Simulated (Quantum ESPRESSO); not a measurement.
## Energy of Sr along an even scaling of the cell

System: Sr (1 atom in the cell).
Method: Kohn-Sham DFT of a periodic cell, PBEsol, GBRV 1.5 PBEsol, no spin polarisation (Quantum ESPRESSO 7.5).

The 7 runs differ only in the geometry, by an even scaling of the cell at fixed fractional positions. The structure derives from an entry of the Crystallography Open Database.

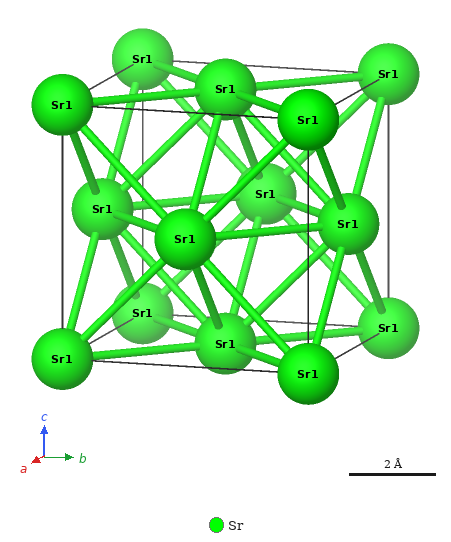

Figure 1. The structure of run 4 (ball-and-stick view of the cell 4 times as large as that of the calculation, set on its symmetry axes, seen slightly off an axis; atoms are numbered from 1 in the order of the input).

**Input file of run 4**
```
&CONTROL
  calculation = 'scf'
  prefix = 'pwscf'
  outdir = './tmp'
  pseudo_dir = './pseudo'
  tprnfor = .true.
  tstress = .true.
  disk_io = 'low'
/
&SYSTEM
  ibrav = 0
  nat = 1
  ntyp = 1
  ecutwfc = 45
  ecutrho = 360
  nbnd = 10
  occupations = 'smearing'
  smearing = 'fd'
  degauss = 0.00367493
/
&ELECTRONS
  conv_thr = 2d-10
  electron_maxstep = 120
  mixing_beta = 0.5
/
ATOMIC_SPECIES
Sr    87.6200 sr_pbesol_v1.uspp.F.UPF
CELL_PARAMETERS angstrom
   0.0000000000    3.0423500000    3.0423500000
   3.0423500000    0.0000000000    3.0423500000
   3.0423500000    3.0423500000    0.0000000000
ATOMIC_POSITIONS crystal
Sr     0.0000000000    0.0000000000    0.0000000000
K_POINTS automatic
8 8 8 0 0 0
```

**File pp_density.in of run 4**
```
&INPUTPP
  prefix = 'pwscf'
  outdir = './tmp'
  filplot = 'density.dat'
  plot_num = 0
/
&PLOT
  nfile = 1
  filepp(1) = 'density.dat'
  iflag = 3
  output_format = 6
  fileout = 'density.cube'
/
```

**File pp_potential.in of run 4**
```
&INPUTPP
  prefix = 'pwscf'
  outdir = './tmp'
  filplot = 'potential.dat'
  plot_num = 11
/
&PLOT
  nfile = 1
  filepp(1) = 'potential.dat'
  iflag = 3
  output_format = 6
  fileout = 'potential.cube'
/
```

Command:
```bash
OMP_NUM_THREADS=1 mpirun -n 2 pw.x -nk 2 -in pw.in > pw.out
OMP_NUM_THREADS=1 mpirun -n 1 pp.x -in pp_density.in > pp_density.out
OMP_NUM_THREADS=1 mpirun -n 1 pp.x -in pp_potential.in > pp_potential.out
```

Run 5 has the same physical settings and fractional positions; its lattice vectors (Å) are:
```
   0.000000    3.062499    3.062499
   3.062499    0.000000    3.062499
   3.062499    3.062499    0.000000
```

**Results, with one run withheld**

```tsv
run	volume per atom (Å³)	free energy per atom, from the lowest run given (meV)	pressure (GPa)
1	52.940	0.00	−0.25
2	54.067	2.55	−0.48
3	55.193	6.67	−0.70
4	56.319	12.23	−0.89
5	57.446	?	?
6	58.572	27.15	−1.23
7	59.698	36.28	−1.38
```

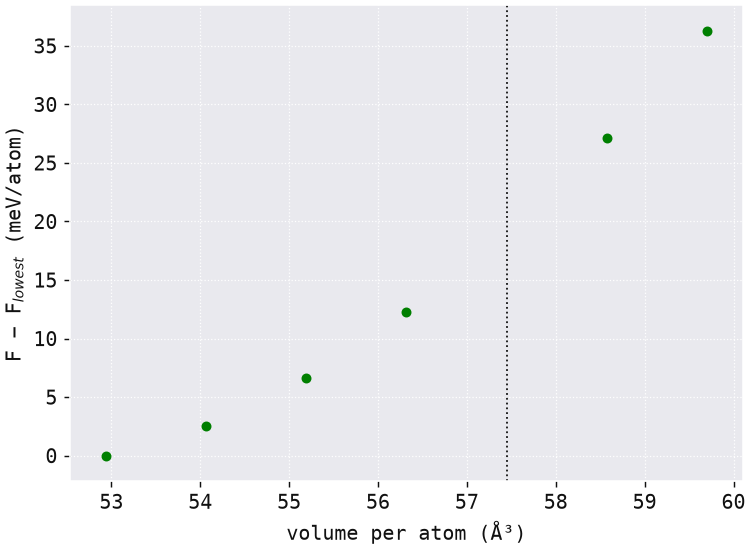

Figure 2. Free energy per atom of the runs given; the dotted line marks run 5.

Estimate the energy of run 5 from the others.

A cubic polynomial in V^(−2/3) (the Birch–Murnaghan form), fitted to the 6 runs given, misses them by under 0.01 meV per atom. With x = V^(−2/3) − 0.06828 Å⁻², it reads F = 10.768 − 6466.2 x + 9.1594e+05 x² − 3.7254e+06 x³ (meV per atom). At run 5 it gives 19.10 meV per atom, and the run itself gives 19.10. The slope of the fit gives a pressure −dF/dV of −1.06 GPa there, and the run prints −1.07 GPa. The fit has no minimum inside this range.

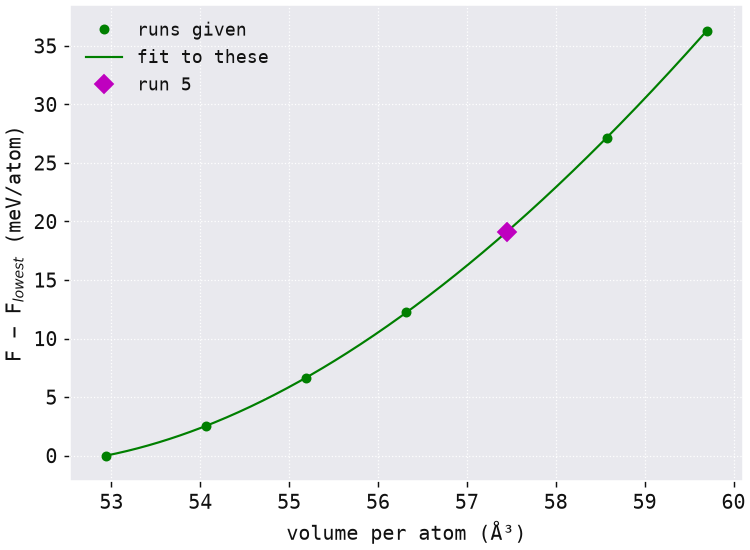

Figure 3. The fit and the withheld run.

**Some lines of the output (run 5)**
```
[...]
     unit-cell volume          =     387.6629 (a.u.)^3
     number of k points=    29  Fermi-Dirac smearing, width (Ry)=  0.0037
     total energy              =     -70.05735984 Ry
     total energy              =     -70.05792821 Ry
     total energy              =     -70.05821459 Ry
     total energy              =     -70.05823108 Ry
     total energy              =     -70.05823294 Ry
     total energy              =     -70.05823301 Ry
     total energy              =     -70.05823302 Ry
     the Fermi energy is     4.7360 ev
!    total energy              =     -70.05823302 Ry
     The total energy is F=E-TS. E is the sum of the following terms:
     Computing stress (Cartesian axis) and pressure
          total   stress  (Ry/bohr**3)                   (kbar)     P=      -10.69
```

Notes on the run: negative rho.

Timing: 7 timed runs behind this (PBEsol single point) took 6.7 to 11 s of wall time each (median 7 s), on 2 MPI ranks of Arm Neoverse V1 or Intel Xeon Platinum 8488C (Sapphire Rapids). The hosts were shared with other jobs.
